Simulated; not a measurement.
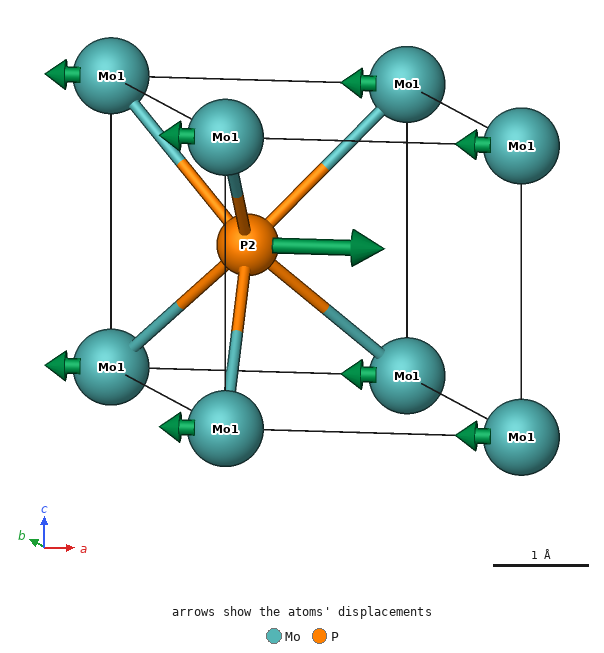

One vibrational mode of crystalline MoP relaxed at 20 GPa at the zone centre. The green arrows give the relative displacements of the atoms. Style: ball-and-stick. Shown: the cell of the calculation, slightly off an axis.

Computed with an electronic-structure code, DFT PBE, scalar-relativistic, plane waves, PAW. (plane-wave cutoff 420 eV; k-point mesh 18 × 18 × 14; occupations fermi dirac; smearing width 0.15 eV; target pressure 20 GPa; no spin polarisation)

The frequencies depend somewhat on the k-mesh and the smearing.

Give the symmetry, activity and frequency of this mode.

Answer. This is the E′ mode (doubly degenerate; one member of the set is drawn) at 440 cm⁻¹, the lowest optical level, infrared- and Raman-active by symmetry. The P sublattice moves against the Mo sublattice, along a; the kinetic energy is shared as P 76 %, Mo 24 %. In this calculation the crystal has no gap, so free carriers would screen its infrared response.

The PBE phonon run behind this took 5 min of wall time on one thread of Intel Xeon at 2.5 GHz (Skylake/Cascade Lake), with a peak memory of 1.1 GiB. The host was shared with other jobs. The program was a development build.
